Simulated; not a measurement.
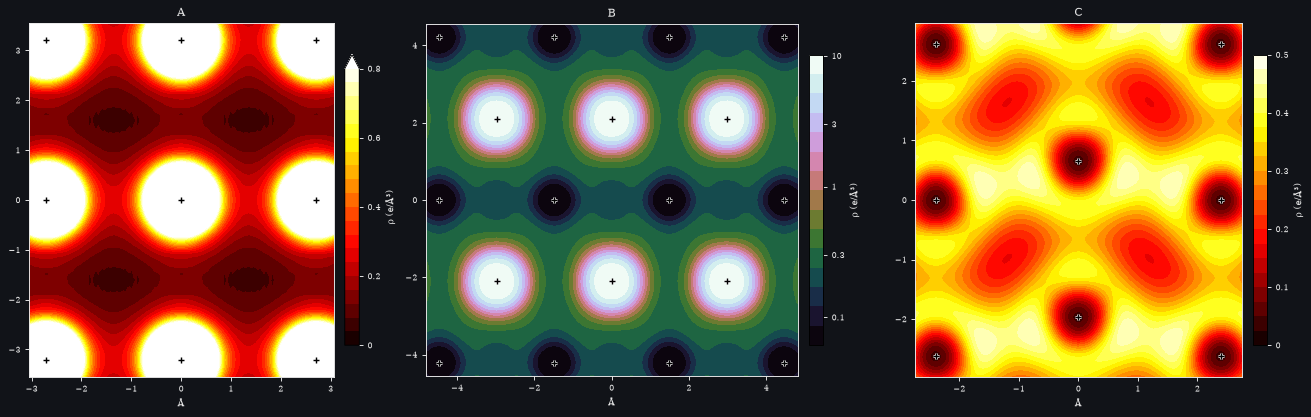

The valence pseudo-density of 3 systems, each on a plane through atoms (crosses mark nuclei in the plane).

Computed with an electronic-structure code, DFT, PBEsol, PAW with the program's default frozen-core files, scalar-relativistic; relaxation of cell and atoms.

System 1: Si, the (010) plane of the conventional cell. Space group I4₁/amd; a cell that goes back to a database of computed crystals (as listed there, or changed since), not necessarily the ambient phase.

```cif
data_structure
_symmetry_space_group_name_H-M 'P 1'
_symmetry_Int_Tables_number 1
_cell_length_a 4.7844
_cell_length_b 4.7844
_cell_length_c 2.6248
_cell_angle_alpha 90.000
_cell_angle_beta 90.000
_cell_angle_gamma 90.000
_cell_volume 60.08
loop_
_atom_site_label
_atom_site_type_symbol
_atom_site_fract_x
_atom_site_fract_y
_atom_site_fract_z
_atom_site_occupancy
Si1 Si 0.50000 0.00000 0.25000 1
Si2 Si 0.00000 0.50000 0.75000 1
Si3 Si 0.00000 0.00000 0.50000 1
Si4 Si 0.50000 0.50000 0.00000 1
```

System 2: Ga, the (010) plane of the conventional cell. Space group Cmcm.

System 3: AlRu, the (110) plane of the conventional cell. Space group Pm-3m; computed without spin polarisation.

```
Al Ru
1.0
     2.97651    0.00000    0.00000
     0.00000    2.97651    0.00000
     0.00000    0.00000    2.97651
Al Ru
1 1
Direct
  0.00000 0.00000 0.00000
  0.50000 0.50000 0.50000
```

**Which map belongs to which system?**

Panel A is system 2, Ga: the plane holds Ga. Ga–Ga (2.71 Å): the density is about 0.26 e/Å³ at the midpoint. Panel B is system 3, AlRu: the plane holds Al and Ru. Al–Ru (2.58 Å): the density is about 0.36 e/Å³ at the midpoint. Panel C is system 1, Si: the plane holds Si. Si–Si (2.48 Å): the density is about 0.44 e/Å³ at the midpoint.

Cost: 3 timed runs behind this (PBEsol relaxation; inputs of 2 atoms) took 9.5 to 64 s of wall time each, on one thread of various Arm Neoverse and Intel Xeon processors. Launch command: `dft run input.yaml --threads 1 --pin off --max-ram 3072MiB --backend cpu --events-out ev --progress --plain --runs-dir out`. The hosts were shared, so the times are rough. The program was a development build.
